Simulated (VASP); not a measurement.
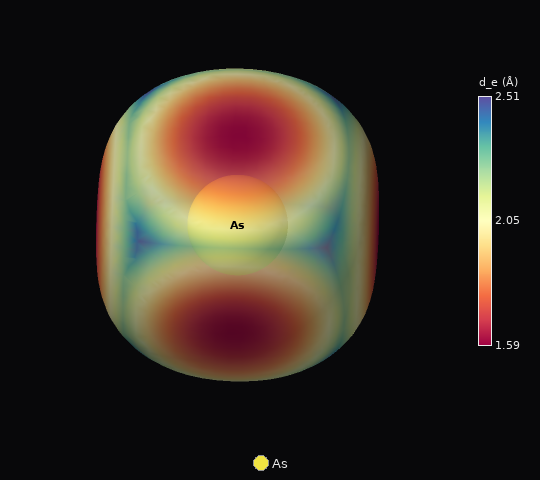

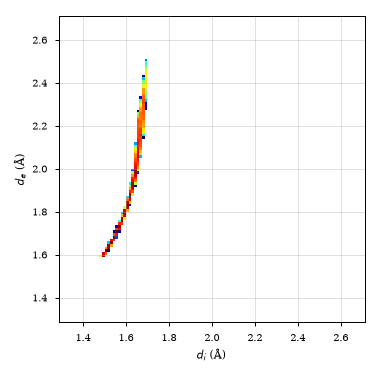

Hirshfeld surface computed for one As atom in LaAs (Fm-3m), coloured by d_e. The second picture is its fingerprint plot, coloured by area on a logarithmic scale (blue little, red much).

The surface is where the fragment's share of the procrystal density (the sum of the densities of spherically averaged neutral Hartree-Fock atoms) equals one half. d_i and d_e are the distances from the surface to the nearest nucleus inside and outside. From Rb on the atoms have core potentials, so only their outer electrons count.

Source of the atomic positions: an entry of the Crystallography Open Database, as set up for an electronic-structure calculation.

```
CELL_PARAMETERS angstrom
6.15100 0.00000 0.00000
0.00000 6.15100 0.00000
0.00000 0.00000 6.15100
ATOMIC_POSITIONS crystal
La 0.50000 0.00000 0.00000
As 0.00000 0.00000 0.00000
La 0.50000 0.50000 0.50000
As 0.00000 0.50000 0.50000
La 0.00000 0.00000 0.50000
As 0.50000 0.00000 0.50000
La 0.00000 0.50000 0.00000
As 0.50000 0.50000 0.00000
```

Question: What is the shortest distance from the fragment to an atom outside it?

Answer: As–La, 3.08 Å.

Question: How is the surface shared among contacts (nearest atom inside ··· nearest atom outside)?

Answer: As···La 100 %. The surface faces 6 neighbours with more than 2 % of its area each: 6 La.

Question: Give the size and shape of the surface.

Answer: It encloses about 17.8 Å³, has an area of about 33 Å² and a globularity of 0.99 (1 for a sphere).

Question: Where does the fingerprint reach closest to the origin?

Answer: The smallest d_i + d_e is about 3.1 Å, which belongs to the shortest contact, As···La at 3.08 Å; d_e runs from 1.59 to 2.51 Å.

The PBE single point behind this (2 atoms in its input) took 18 s of wall time on one MPI rank of Intel Xeon Platinum 8488C (Sapphire Rapids). Command: `mpirun -np 1 vasp_std > vasp.out`. The host was shared with other jobs, which can slow a run.
